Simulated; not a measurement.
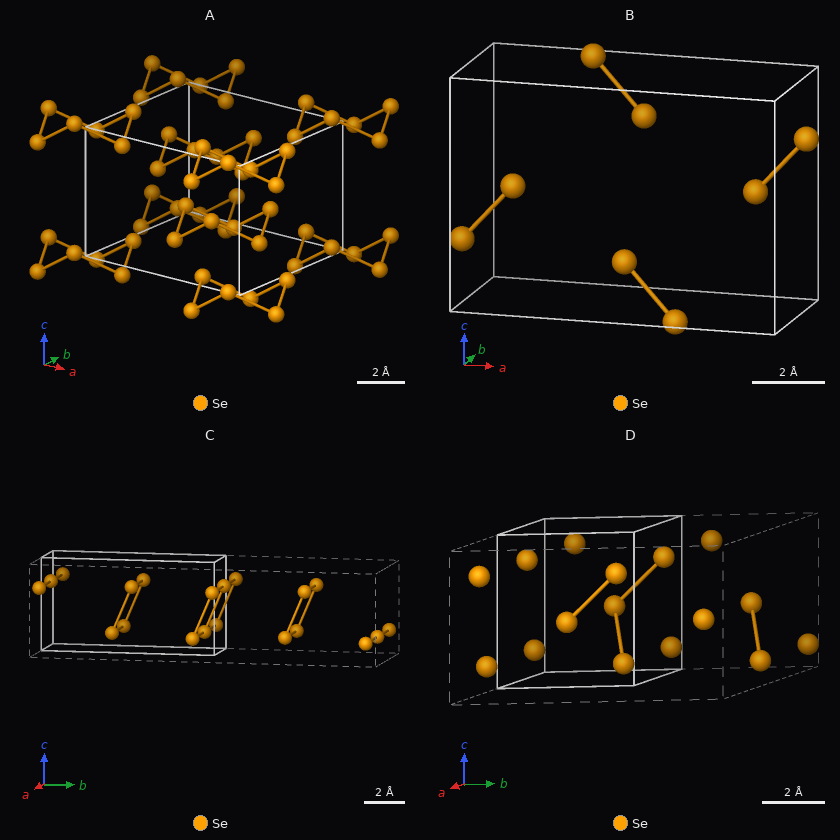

Four structures of Se, each relaxed to rest (conventional cells in solid outline, small ones repeated, each panel with its own scale). Method: DFT PBE, scalar-relativistic, plane waves, PAW, without spin polarisation.

Question: Give the type and space group of each panel.

Answer: A: 18 atoms a cell on a rhombohedral (trigonal R) lattice, R-3; B: 8 atoms a cell on a primitive orthorhombic lattice, Pnma; C: 4 atoms a cell on a base-centred orthorhombic lattice, Cmcm; D: 3 atoms a cell on a primitive hexagonal lattice, P3_221.

Question: Rank them by energy, lowest first.

Answer: D, then A (+21 meV/atom), B (+55 meV/atom) and C (+155 meV/atom), energies at zero smearing.

Question: Collect the results in a table.

Answer:
| panel | structure | E − E(lowest) (meV/atom) | volume (Å³/atom) | gap (eV) |
| --- | --- | --- | --- | --- |
| D | P3_221 | 0 | 29.8 | 1.04 |
| A | R-3 | 21 | 33.0 | 1.56 |
| B | Pnma | 55 | 33.5 | 1.12 |
| C | Cmcm | 155 | 29.2 | metal |

Some of these may be structure types tried for this composition rather than known phases, and the most stable form need not be among them. Gaps are taken on the k-mesh, the band path or extra points of each run.

Time and hardware: 4 timed runs behind this (PBE cell relaxation; inputs of 2 to 8 atoms) needed 63 s to 14 min of wall time each, on 1 to 4 threads of Arm Neoverse V1 or Arm Neoverse V2 (where recorded). Some hosts were shared, so the times are rough. The program was a development build.
